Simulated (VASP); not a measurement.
## Molecular dynamics, with input and output: AlN (part 7 of 7)

Continued. System: AlN (P6₃mc, 16 atoms in the cell). Method: Kohn-Sham DFT of a periodic cell, PBE with TS, VASP PAW PBE potentials, recommended, no spin polarisation (VASP 6.6.1); cutoff 420 eV, 2×2×2 k-mesh, tetrahedron occupations. The structure derives from an entry of the Crystallography Open Database.

Geometry of the input (Å; fractional positions):
```
6.2260  0.0000  0.0000
-3.1130  5.3919  0.0000
0.0000  0.0000  4.9810
Al 0.3333  0.1667  0.5000
Al 0.3333  0.6667  0.5000
Al 0.8333  0.1667  0.5000
Al 0.8333  0.6667  0.5000
Al 0.1667  0.3333  0.0000
Al 0.1667  0.8333  0.0000
Al 0.6667  0.3333  0.0000
Al 0.6667  0.8333  0.0000
N  0.3333  0.1667  0.8800
N  0.3333  0.6667  0.8800
N  0.8333  0.1667  0.8800
N  0.8333  0.6667  0.8800
N  0.1667  0.3333  0.3800
N  0.1667  0.8333  0.3800
N  0.6667  0.3333  0.3800
N  0.6667  0.8333  0.3800
```

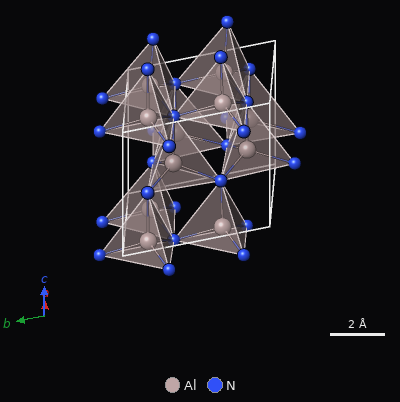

*The geometry at step 44 of the log (polyhedral view of the cell of the calculation, seen at an oblique angle; polyhedra are completed across the faces of the cell).*

Trajectory as extended XYZ, continued:
```
16
Lattice="6.2260 0.0000 0.0000 -3.1130 5.3919 0.0000 0.0000 0.0000 4.9810" Properties=species:S:1:pos:R:3:forces:R:3 step=38 energy=-123.17193 temperature=549.7
Al    1.4945    0.8957    2.4786    0.7269  -0.0902   0.2108
Al    0.0786    3.6144    2.4830   -1.7896  -0.0799   0.4061
Al    4.7101    0.8822    2.4586   -1.2492   0.6799   0.4103
Al    3.1170    3.5911    2.4899    0.4224  -0.5564   0.0448
Al    0.0256    1.7646    4.8931   -0.2808   0.1008   1.4536
Al   -1.5532    4.4903    4.9656   -0.1759  -0.1407   0.7777
Al    3.1036    1.8168    0.0076   -0.0629  -0.0234  -0.5197
Al    1.5262    4.5260    0.0579    0.3741  -0.6631  -1.7696
N     1.5558    0.8575    4.4006    0.4264   0.7591  -0.4659
N    -0.0463    3.5432    4.4742    1.4727   1.1368  -1.3100
N     4.6772    0.9184    4.4202   -0.5615  -0.5768  -0.7035
N     3.1370    3.6276    4.3992   -1.2183  -0.4521  -0.0802
N    -0.0142    1.8231    1.9149    0.0679  -0.0393  -0.3865
N    -1.5800    4.5204    1.9370    0.7193  -0.8061  -0.4649
N     3.0334    1.7637    1.8671    1.2746   0.4240   0.9394
N     1.5922    4.4874    1.8638   -0.1374   0.3237   1.4572
16
Lattice="6.2260 0.0000 0.0000 -3.1130 5.3919 0.0000 0.0000 0.0000 4.9810" Properties=species:S:1:pos:R:3:forces:R:3 step=40 energy=-123.09666 temperature=382.0
Al    1.5225    0.8984    2.4728   -0.3035  -0.1386   0.3276
Al    0.0819    3.6136    2.4844   -2.0471  -0.2020   0.3455
Al    4.6880    0.8899    2.4511   -0.4485   0.2024   0.4896
Al    3.1021    3.5988    2.4864    0.8381  -0.9459   0.4606
Al    0.0257    1.7620    4.9086   -0.2232   0.4325   1.1947
Al   -1.5559    4.4895    4.9630   -0.3184   0.2260   0.8752
Al    3.1186    1.8133    4.9632   -0.4951   0.1324   0.3291
Al    1.5433    4.5282    0.0515   -0.2364  -0.6794  -1.5716
N     1.5568    0.8741    4.3905    0.4443   0.4910  -0.2282
N    -0.0686    3.5512    4.4626    1.8708   0.8756  -1.2461
N     4.6724    0.9261    4.4475   -0.2982  -0.7531  -1.1708
N     3.1100    3.6471    4.4379   -0.7202  -0.8222  -0.7260
N    -0.0211    1.8292    1.8804    0.2695  -0.3029   0.2378
N    -1.6032    4.5252    1.9510    1.0709  -0.9116  -0.6849
N     3.0562    1.7198    1.9190    1.2539   1.2370  -0.2217
N     1.6061    4.4441    1.8544   -0.6528   1.1500   1.5989
16
Lattice="6.2260 0.0000 0.0000 -3.1130 5.3919 0.0000 0.0000 0.0000 4.9810" Properties=species:S:1:pos:R:3:forces:R:3 step=42 energy=-123.01889 temperature=246.8
Al    1.5452    0.9000    2.4696   -0.9176  -0.1979   0.3254
Al    0.0740    3.6119    2.4874   -1.9324  -0.2685   0.2169
Al    4.6667    0.8975    2.4473    0.5468  -0.3045   0.6224
Al    3.0936    3.6006    2.4857    1.0633  -1.1100   0.6853
Al    0.0246    1.7621    4.9282   -0.2220   0.6798   0.7157
Al   -1.5598    4.4900    4.9653   -0.3414   0.3729   0.7549
Al    3.1290    1.8110    4.9430   -0.7500   0.2410   0.7674
Al    1.5568    4.5266    0.0378   -0.8378  -0.5319  -0.9415
N     1.5621    0.8932    4.3796    0.2878   0.1431   0.0492
N    -0.0690    3.5670    4.4401    1.7139   0.5097  -0.9278
N     4.6653    0.9252    4.4592    0.0839  -0.6925  -1.3382
N     3.0798    3.6556    4.4638    0.1800  -1.0689  -1.1279
N    -0.0243    1.8314    1.8531    0.3758  -0.4466   0.7915
N    -1.6122    4.5202    1.9561    1.1736  -0.7707  -0.7543
N     3.0883    1.6946    1.9614    0.6084   1.8445  -1.0085
N     1.6115    4.4184    1.8621   -1.0351   1.5921   1.1776
16
Lattice="6.2260 0.0000 0.0000 -3.1130 5.3919 0.0000 0.0000 0.0000 4.9810" Properties=species:S:1:pos:R:3:forces:R:3 step=44 energy=-123.03909 temperature=193.9
Al    1.5598    0.9003    2.4684   -1.0255  -0.1901   0.2273
Al    0.0570    3.6091    2.4910   -1.5483  -0.2837   0.0200
Al    4.6514    0.9025    2.4473    1.4632  -0.8097   0.7766
Al    3.0919    3.5963    2.4887    0.9832  -1.0046   0.6821
Al    0.0225    1.7657    4.9487   -0.2302   0.7855   0.1272
Al   -1.5649    4.4923    4.9713   -0.1939   0.3280   0.4999
Al    3.1341    1.8102    4.9297   -0.7577   0.2400   0.9599
Al    1.5639    4.5224    0.0211   -1.2635  -0.3229  -0.2562
N     1.5695    0.9111    4.3707    0.0282  -0.1900   0.2876
N    -0.0521    3.5857    4.4114    1.1284   0.1802  -0.3790
N     4.6600    0.9175    4.4557    0.3974  -0.4297  -1.2570
N     3.0559    3.6520    4.4746    1.0625  -1.1123  -1.2862
N    -0.0232    1.8288    1.8378    0.4105  -0.4859   1.1775
N    -1.6081    4.5081    1.9528    1.0350  -0.4793  -0.6968
N     3.1217    1.6917    1.9877   -0.4445   2.1237  -1.4624
N     1.6056    4.4124    1.8807   -1.0461   1.6410   0.5894
16
Lattice="6.2260 0.0000 0.0000 -3.1130 5.3919 0.0000 0.0000 0.0000 4.9810" Properties=species:S:1:pos:R:3:forces:R:3 step=46 energy=-123.18433 temperature=215.6
Al    1.5672    0.8996    2.4687   -0.8283  -0.1344   0.1113
Al    0.0340    3.6051    2.4943   -0.9674  -0.2642  -0.2050
Al    4.6457    0.9025    2.4515    1.8312  -1.0455   0.8091
Al    3.0956    3.5872    2.4949    0.6322  -0.6368   0.4812
Al    0.0194    1.7730    4.9672   -0.2112   0.7581  -0.3817
Al   -1.5703    4.4960    4.9791    0.0468   0.1913   0.1808
Al    3.1345    1.8108    4.9232   -0.5439   0.1080   1.0378
Al    1.5635    4.5170    0.0052   -1.2714  -0.1862   0.2467
N     1.5761    0.9247    4.3659   -0.2405  -0.4563   0.4361
N    -0.0259    3.6038    4.3827    0.3581  -0.1107   0.2672
N     4.6595    0.9065    4.4398    0.5270  -0.0626  -0.9732
N     3.0457    3.6377    4.4710    1.4995  -0.8439  -1.1869
N    -0.0181    1.8216    1.8364    0.3824  -0.4441   1.2890
N    -1.5941    4.4927    1.9428    0.6778  -0.1323  -0.5434
N     3.1463    1.7107    1.9956   -1.2011   1.9175  -1.6175
N     1.5900    4.4238    1.9030   -0.6966   1.3303   0.0664
16
Lattice="6.2260 0.0000 0.0000 -3.1130 5.3919 0.0000 0.0000 0.0000 4.9810" Properties=species:S:1:pos:R:3:forces:R:3 step=47 energy=-123.28928 temperature=241.3
Al    1.5688    0.8990    2.4690   -0.6716  -0.1025   0.0689
Al    0.0214    3.6027    2.4955   -0.6314  -0.2476  -0.3051
Al    4.6469    0.9004    2.4550    1.7164  -0.9968   0.7486
Al    3.0987    3.5817    2.4988    0.4184  -0.3803   0.3411
Al    0.0176    1.7779    4.9750   -0.1892   0.7087  -0.5660
Al   -1.5728    4.4982    0.0022    0.1631   0.1194   0.0163
Al    3.1334    1.8113    4.9224   -0.3917   0.0053   1.0505
Al    1.5606    4.5142    4.9793   -1.0903  -0.1483   0.4067
N     1.5784    0.9292    4.3654   -0.3485  -0.5505   0.4686
N    -0.0121    3.6118    4.3703   -0.0204  -0.2470   0.5646
N     4.6613    0.9010    4.4285    0.5250   0.1163  -0.7685
N     3.0469    3.6276    4.4645    1.4986  -0.5912  -1.0513
N    -0.0143    1.8165    1.8409    0.3426  -0.3953   1.2222
N    -1.5847    4.4850    1.9360    0.4402   0.0402  -0.4432
N     3.1531    1.7272    1.9928   -1.3009   1.5898  -1.5864
N     1.5799    4.4346    1.9136   -0.4557   1.0705  -0.1574
16
Lattice="6.2260 0.0000 0.0000 -3.1130 5.3919 0.0000 0.0000 0.0000 4.9810" Properties=species:S:1:pos:R:3:forces:R:3 step=49 energy=-123.47619 temperature=276.0
Al    1.5692    0.8975    2.4699   -0.3194  -0.0463   0.0274
Al   -0.0038    3.5974    2.4962    0.0504  -0.2191  -0.4145
Al    4.6556    0.8927    2.4645    1.0750  -0.5694   0.4817
Al    3.1057    3.5704    2.5071    0.0148   0.2416   0.0456
Al    0.0135    1.7897    0.0058   -0.1321   0.5391  -0.7328
Al   -1.5765    4.5025    0.0094    0.3379  -0.0012  -0.2752
Al    3.1302    1.8122    4.9251   -0.0862  -0.2233   1.0176
Al    1.5513    4.5084    4.9685   -0.4919  -0.0997   0.5751
N     1.5795    0.9330    4.3681   -0.4599  -0.6386   0.4505
N     0.0122    3.6242    4.3527   -0.6682  -0.4885   0.9826
N     4.6686    0.8922    4.4024    0.4065   0.3910  -0.2548
N     3.0604    3.6053    4.4447    1.1673   0.0165  -0.6694
N    -0.0047    1.8043    1.8583    0.2120  -0.2466   0.8718
N    -1.5648    4.4715    1.9204   -0.0918   0.3572  -0.2120
N     3.1554    1.7688    1.9755   -1.0361   0.5756  -1.3547
N     1.5584    4.4619    1.9314    0.0058   0.4131  -0.5267
```

Cost: the VASP run behind this (16 atoms in its input) took 9 min of wall time on one MPI rank of Intel Xeon Platinum 8375C (Ice Lake). The command was `mpirun -np 1 vasp_std > vasp.out`. The host was shared with other jobs.
